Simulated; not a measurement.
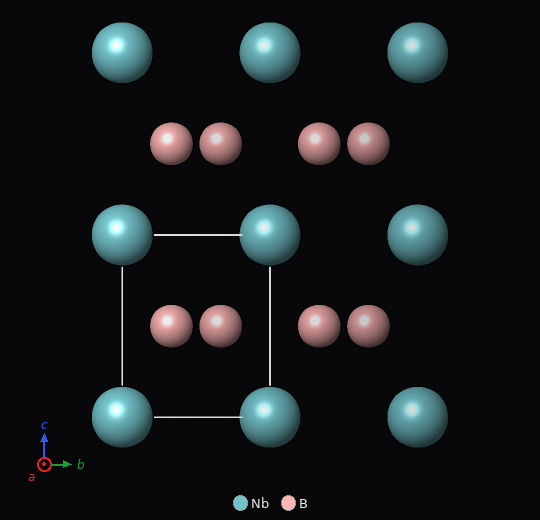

The picture looks along a close-packed row of the hexagonal mesh; c points upwards. Every atom sits on one of the three columns of the mesh; call them A, B, C in the order in which they first turn up. The sequence starts with the first layer at or above the cell's origin.

The compound is NbB2 (space group P6/mmm, No. 191), taken as a calculation's input that goes back to an entry of the Crystallography Open Database (an earlier step may have relaxed or displaced it).

Q: Give the sequence of layers in one repeat, with element and column.

A: Nb(A) – B(B)+B(C) (two layers in 3.28 Å).

Heights of the layers:

| layer | atoms (column) | height (Å) | to next (Å) |
| --- | --- | --- | --- |
| 1 | Nb(A) | 0.00 | 1.64 |
| 2 | B(B)+B(C) | 1.64 | 1.64 |

The LDA single point behind this (3 atoms in its input) needed 4.6 s on one thread (processor not recorded). The program was a development build.
